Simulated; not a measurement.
## HgSe: 6 runs along one coordinate

System: HgSe (2 atoms in the cell).
Method: DFT, PBEsol, all-electron PAW with datasets made for the crystal, scalar-relativistic, no spin polarisation.

The 6 runs differ only in the geometry, by a strain of the cell at fixed fractional positions. Against run 4, the strain is εxx = η and εyy = η. The structure derives from an entry of the Crystallography Open Database.

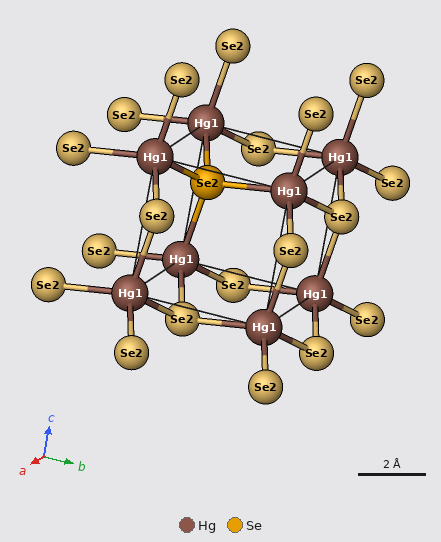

Figure 1. The structure of run 4 (ball-and-stick view of the reduced cell, seen slightly off an axis; neighbours outside the cell are drawn fainter; atoms are numbered from 1 in the order of the input).

**Input of run 4**
```yaml
crystal:
  lattice:
    - [0.0, 3.06636, 3.036]
    - [3.06636, 0.0, 3.036]
    - [3.06636, 3.06636, 0.0]
  atoms:
    - { symbol: Hg, position: [0.0, 0.0, 0.0] }
    - { symbol: Se, position: [0.75, 0.75, 0.75] }
kpoints:
  mp_grid: { grid: [8, 8, 8] }
scf:
  occupations: { method: fermi_dirac, width: 0.01 }
hamiltonian:
  xc: pbesol
  pseudopotentials: { kind: all_electron, datasets: crystal }
output:
  forces: true
  stress: true
  eigenvalues: true
  efg: { contact_densities: true }
```

Command:
```bash
dft run input.yaml --threads 1 --pin off --max-ram 3072MiB --backend cpu --events-out ev --progress --plain --runs-dir out
```

Run 3 differs from it as follows:
```diff
-    - [0.0, 3.06636, 3.036]
-    - [3.06636, 0.0, 3.036]
-    - [3.06636, 3.06636, 0.0]
+    - [0.0, 3.00564, 3.036]
+    - [3.00564, 0.0, 3.036]
+    - [3.00564, 3.00564, 0.0]
```

**Results, with one run withheld**

```tsv
run	strain parameter η (%)	free energy per atom, from the lowest run given (meV)	pressure (GPa)
1	−3.9604	42.22	5.89
2	−2.9703	24.56	4.35
3	−1.9802	?	?
4	0.0000	0.00	0.55
5	0.9901	0.14	−0.48
6	1.9802	3.96	−1.40
```

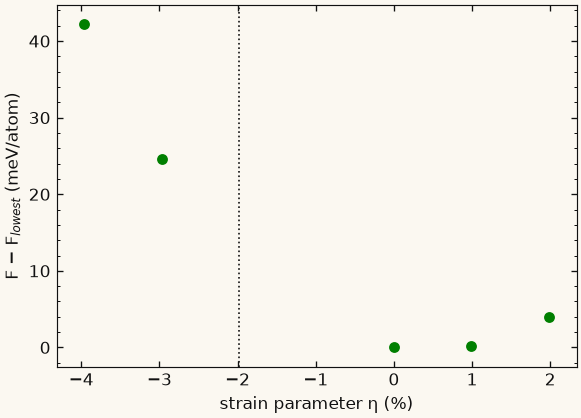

Figure 2. Free energy per atom of the runs given; the dotted line marks run 3.

Estimate the energy of run 3 from the others.

A cubic polynomial in the coordinate, fitted to the 5 runs given, misses them by at most 0.02 meV per atom. With x = η + 0.7921, it reads F = 2.6885 − 5.0816 x + 2.1547 x² − 0.056598 x³ (meV per atom). At run 3 it gives 11.86 meV per atom, and the run itself gives 11.88. The fit has its minimum at η = 0.4476 %.

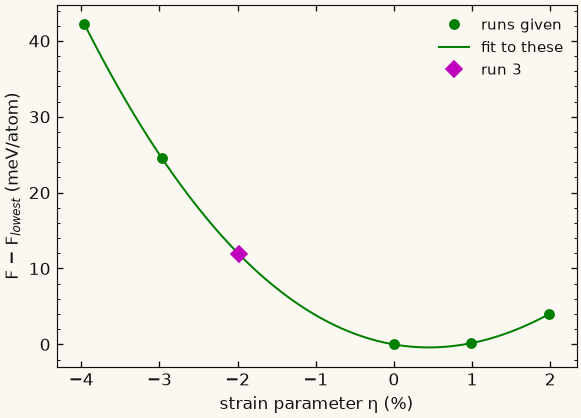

Figure 3. The fit and the withheld run.

**Output, shortened to warnings, some set-up lines, iterations and results (run 3)**
```
Basis set: ecut = 240 eV, 459 PW (Γ), exchange–correlation on 48×48×48 points (8 copies of the dense FFT grid, shifted against one another)
Symmetry: 8 space group operations
k-points: 59 of 512 (time reversal used)
Initial density: superposition of atomic densities (neutral atoms: chi_scale 0, normalization atom)
[...]
SCF iter   1: F=—  HF=-599765.911284 eV  |F-HF|=—  |Δ(HF+E_count)|=         —  Δρ=2.94e-2  dr2=9.27e-1  ethr=5.28e-3  ⟨swp⟩=2.8  Hψ=4313  notcnv=0
SCF iter   2: F=—  HF=-599765.651203 eV  |F-HF|=—  |Δ(HF+E_count)|=   2.60e-1  Δρ=1.30e-2  dr2=8.09e-2  ethr=4.42e-4  ⟨swp⟩=2.1  Hψ=3682  notcnv=0  defer=4
SCF iter   3: F=—  HF=-599765.625218 eV  |F-HF|=—  |Δ(HF+E_count)|=   2.60e-2  Δρ=4.70e-3  dr2=1.07e-2  ethr=4.42e-4  ⟨swp⟩=3.1  Hψ=2170  notcnv=0  defer=4
SCF iter   4: F=—  HF=-599765.623178 eV  |F-HF|=—  |Δ(HF+E_count)|=   2.04e-3  Δρ=1.43e-3  dr2=8.83e-4  ethr=5.92e-5  ⟨swp⟩=2.4  Hψ=1980  notcnv=0  defer=6
SCF iter   5: F=—  HF=-599765.625171 eV  |F-HF|=—  |Δ(HF+E_count)|=   1.99e-3  Δρ=2.12e-4  dr2=9.22e-6  ethr=4.90e-6  ⟨swp⟩=3.2  Hψ=1761  notcnv=0  defer=6
SCF iter   6: F=—  HF=-599765.625169 eV  |F-HF|=—  |Δ(HF+E_count)|=   2.33e-6  Δρ=7.81e-5  dr2=1.90e-6  ethr=5.12e-8  ⟨swp⟩=3.2  Hψ=2144  notcnv=0  defer=5
SCF iter   7: F=—  HF=-599765.625168 eV  |F-HF|=—  |Δ(HF+E_count)|=   6.43e-7  Δρ=8.70e-6  dr2=3.83e-8  ethr=1.06e-8  ⟨swp⟩=3.1  Hψ=1421  notcnv=0  defer=5
SCF iter   8: F=-599765.625168 eV  HF=-599765.625168 eV  |F-HF|=2.79e-9  |Δ(HF+E_count)|=  8.15e-10  Δρ=2.40e-6  dr2=3.69e-9  ethr=2.13e-10  ⟨swp⟩=3.1  Hψ=1569  notcnv=0  …
SCF 1 converged in 8 iterations: F = -599765.625165 eV  dr2 = 3.69e-9
  Residual-converged pass: ⟨swp⟩=3.0  Hψ=1559  notcnv=0  max |occ|·‖R‖ = 5.3e-6 eV (tolerance 5.3e-6 eV)  dr2=3.80e-9  dr2_onsite=3.45e-9  max |Δocc| = 9.8e-13
SCF converged after 8 iterations
Free energy (F): -599765.625165 eV
Harris-Foulkes:  -599765.625165 eV  (|F-HF|=2.79e-9)
Internal energy: -599765.625106 eV  (E = F + TS)
E sigma→0 (E₀):  -599765.625136 eV
Entropy (-TS):   -0.000059 eV (-0.030 meV/atom)
Past the cutoff: the bands carry plane waves up to 1.75 times it, of which those up to 1.5 times it add -0.000330 eV an atom, each by itself; the spheres take 0.000679 eV an atom off the energy for waves past 1.75 times it
By the cutoff:   a pressure is off by up to 0.009 GPa (1.2 times the spheres' own share and the shells' term, over an atom's volume, and 0.004 GPa: a bound that held against runs at twice the plane waves)
Past the cutoffs: a stress includes 0.0020 GPa for waves and charges beyond them, in addition to the slope of what the spheres take
In the spheres:  the bands' charges fall short by 1.7e-7 e at most (sound up to 1e-3), those of shells solved beside the bands by 5.1e-8 e (sound up to 5e-4)
Fermi energy:    10.772770 eV
--- Per-component energies (eV) ---
  E_band       = 83.324468
  E_kinetic    = 251.795600
  E_local      = -4902.082596  (includes V_loc(G=0)·N_el)
  E_nonlocal   = 342.264841
  E_hartree    = 2350.801245
  E_xc         = -146.143843
  E_vxc        = -174.074456  (∫ρ·V_xc dr)
  E_paw        = -606612.870638  (= ΣΔE_a)
  E_vpaw       = -13289.811222  (= ΣTr[D̂ρ^β])
  E_ewald      = -4203.017559
  E_smearing   = -0.000059  (= −TS)
  E_closure    = 13153.627844  (closes the sum)
  Σ components = -599765.625165   (vs F -599765.625165, Δ=0.00e0)
  The terms above E_closure are by the made datasets' own strengths, without shells solved beside the bands.
--- Forces (eV/Å), atoms counted from 1 ---
  atom   1  Hg     0.00000000     0.00000000     0.00000000
  atom   2  Se     0.00000000    -0.00000000     0.00000000
  max |Σ_I F_I| component: 7.63e-17 eV/Å
--- Stress (GPa, compression-positive) ---
        2.986278      -0.000000      -0.000000
        0.000000       2.986278       0.000000
       -0.000000       0.000000       2.881676
  P = ⅓ Tr σ = 2.9514 GPa (29.514 kbar)
  It holds what live shells' own plane waves past their cutoff add
--- PAW observables at the nuclei: V_zz in 10²¹ V/m², potentials from the cell's mean, atoms counted from 1 ---
  atom   1  Hg V_zz =    -0.605200   η = 0.0000   by run symmetry: allowed
            electrostatic potential = -16785.834201 V   contact ρ = 14102527.956779 e/Å³
  atom   2  Se V_zz =    +0.256961   η = 0.0000   by run symmetry: allowed
[...]
```

The program warns: the field gradients leave out spin–orbit coupling. Spin–orbit coupling is left out, which matters for Hg.

Run times: 6 timed runs behind this (inputs of 2 atoms) needed 11 to 16 s of wall time each (median 12 s), on one thread of Arm Neoverse V1. The hosts were shared, so the times are rough. The program was a development build.
